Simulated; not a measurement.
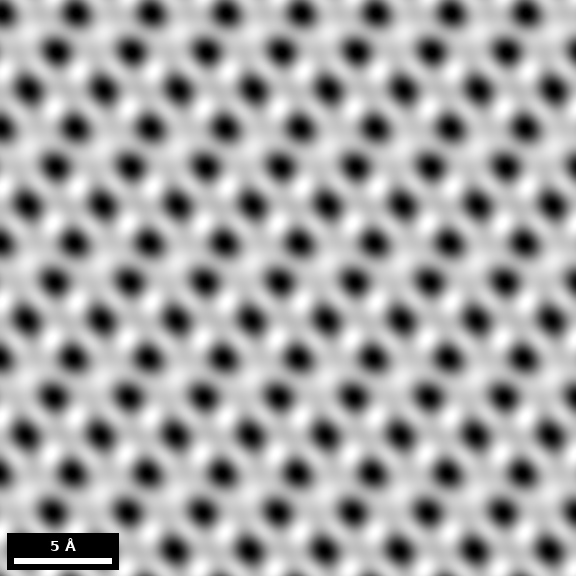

Phase-contrast TEM-like image of Te (C2/m, No. 12). Simulated in the weak-phase-object approximation with neutral-atom potentials: 300 kV, Cs = 0.50 mm, defocus −376 Å (negative is underfocus), defocus spread 30 Å, aperture 0.61 1/Å. Atomic positions: the end point of a relaxation with DFT PBE, scalar-relativistic, plane waves, PAW.

```xyz
6
Lattice="7.6659 0.0000 0.0000 0.0000 4.3854 0.0000 -0.0498 0.0000 5.8884" Properties=species:S:1:pos:R:3 pbc="T T T"
Te    5.2218    0.0000    3.9081
Te    6.2272    2.1927    1.9803
Te    0.0000    0.0000    0.0000
Te    1.3888    2.1927    3.9081
Te    2.3943    0.0000    1.9803
Te    3.8329    2.1927    0.0000
```

Which beam direction gives this image, [101], [021], [011] or [010]? (Directions equivalent by symmetry count as one.)

Answer. [010]. The projected cells are 3.21 × 3.21 Å, 94° for [101]; 2.44 × 4.01 Å, 107° for [021]; 3.52 × 4.21 Å, 114° for [011]; 3.83 × 5.89 Å, 90° for [010], and the image repeats as the [010] one does.

The PBE cell relaxation behind this (3 atoms in its input) took 2.7 min of wall time on one thread (processor not recorded). The program was a development build.
